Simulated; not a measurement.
Consider Ti₉SnO₂₀ (cell with a defect).

Input file:

```
crystal:
  lattice:
    - [-1.8995999942, -5.6987999826, 4.8488731938]
    - [-5.6987999826, 1.8995999942, -4.8488731938]
    - [5.6987999826, -1.8995999942, -4.8488731938]
  atoms:
    - { symbol: Sn, position: [0.4, 0.8, 0.6] }
    - { symbol: Ti, position: [0.0, 0.0, 0.0] }
    - { symbol: Ti, position: [0.2, 0.4, 0.8] }
    - { symbol: Ti, position: [0.8, 0.6, 0.2] }
    - { symbol: Ti, position: [0.6, 0.2, 0.4] }
    - { symbol: Ti, position: [0.5, 0.25, 0.75] }
    - { symbol: Ti, position: [0.1, 0.45, 0.15] }
    - { symbol: Ti, position: [0.3, 0.85, 0.95] }
    - { symbol: Ti, position: [0.9, 0.05, 0.35] }
    - { symbol: Ti, position: [0.7, 0.65, 0.55] }
    - { symbol: O, position: [0.5, 0.0435185418, 0.5435185418] }
    - { symbol: O, position: [0.1, 0.2435185418, 0.9435185418] }
    - { symbol: O, position: [0.3, 0.6435185418, 0.7435185418] }
    - { symbol: O, position: [0.9, 0.8435185418, 0.1435185418] }
    - { symbol: O, position: [0.7, 0.4435185418, 0.3435185418] }
    - { symbol: O, position: [0.4, 0.5935185418, 0.3935185418] }
    - { symbol: O, position: [1.0, 0.7935185418, 0.7935185418] }
    - { symbol: O, position: [0.2, 0.1935185418, 0.5935185418] }
    - { symbol: O, position: [0.8, 0.3935185418, 0.9935185418] }
    - { symbol: O, position: [0.6, 0.9935185418, 0.1935185418] }
    - { symbol: O, position: [0.5, 0.4564814582, 0.9564814582] }
    - { symbol: O, position: [0.1, 0.6564814582, 0.3564814582] }
    - { symbol: O, position: [0.3, 0.0564814582, 0.1564814582] }
    - { symbol: O, position: [0.9, 0.2564814582, 0.5564814582] }
    - { symbol: O, position: [0.7, 0.8564814582, 0.7564814582] }
    - { symbol: O, position: [0.4, 0.0064814582, 0.8064814582] }
    - { symbol: O, position: [1.0, 0.2064814582, 0.2064814582] }
    - { symbol: O, position: [0.2, 0.6064814582, 0.0064814582] }
    - { symbol: O, position: [0.8, 0.8064814582, 0.4064814582] }
    - { symbol: O, position: [0.6, 0.4064814582, 0.6064814582] }
  host:
    lattice:
      - [-1.8995999942, 1.8995999942, 4.8488731938]
      - [1.8995999942, -1.8995999942, 4.8488731938]
      - [1.8995999942, 1.8995999942, -4.8488731938]
    atoms:
      - { symbol: Ti, position: [0.0, 0.0, 0.0] }
      - { symbol: Ti, position: [0.75, 0.25, 0.5] }
      - { symbol: O, position: [0.9564814582, 0.4564814582, 0.5] }
      - { symbol: O, position: [0.2064814582, 0.2064814582, 0.0] }
      - { symbol: O, position: [0.5435185418, 0.0435185418, 0.5] }
      - { symbol: O, position: [0.7935185418, 0.7935185418, 0.0] }
basis:
  ecutwfc: 420
  xc_grid: 2
kpoints:
  mp_grid: { grid: [2, 2, 2], shift: [0.5, 0.5, 0.5] }
hamiltonian:
  xc: pbe
scf:
  occupations: { method: gaussian, width: 0.02 }
output:
  forces: true
  stress: false
  eigenvalues: true
  charged_corrections: { defect_position: [0.4, 0.8, 0.6] }
  write_density: true
  write_potential: true
  elf: true
  volumetric_format: npy
relax:
  adjacent_minimum: "off"
  f_tol: 0.03
  max_steps: 40
```

Run with:

```sh
dft run input.yaml --threads 8 --pin off --max-ram 16384MiB --backend cpu --events-out ev --progress --plain --runs-dir out
```

The fields are those of the relaxed geometry.

Computed without spin polarisation.

Computed with DFT PBE, scalar-relativistic, plane waves, PAW.

Q: What can the converged valence pseudo-density and electron localisation function tell about the bonding?

A: Sn–O (2.02 Å): the density is about 0.71 e/Å³ at the midpoint; the ELF peaks at about 0.80 in the valence shell of O, 0.6 Å from its nucleus, and is about 0.25 at the midpoint (no localised pair shows between them).
Ti–O (1.94 Å): ρ at the midpoint is about 0.74 e/Å³; the ELF peaks at about 0.85 in the valence shell of O, 0.6 Å from its nucleus, and is about 0.20 at the midpoint; no shared electron pair shows on this line.

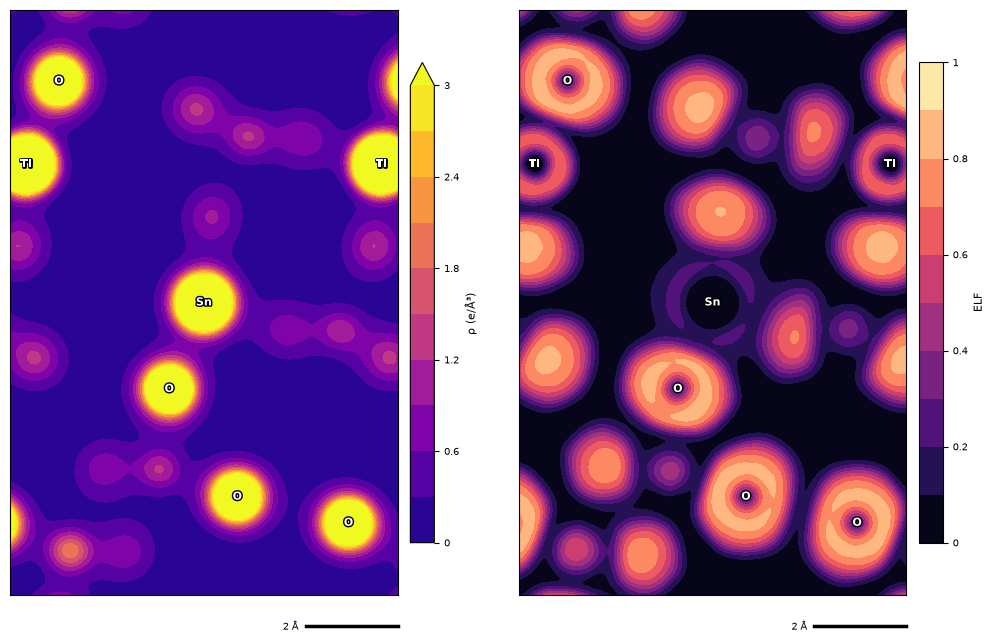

Computed valence pseudo-density and electron localisation function on the (011) plane of the calculation cell, in this order. Atoms just off the plane (Ti, 0.7 Å away and O, 0.7 Å away) can leave unmarked features too.

In a PAW calculation such maps are meaningful between the atoms, not at the nuclei.

Cost: the PBE relaxation behind this (30 atoms in its input) took 22 s on 8 threads of Arm Neoverse V2, with a peak memory of 1.1 GiB. The machine was shared, and the program was a development build.
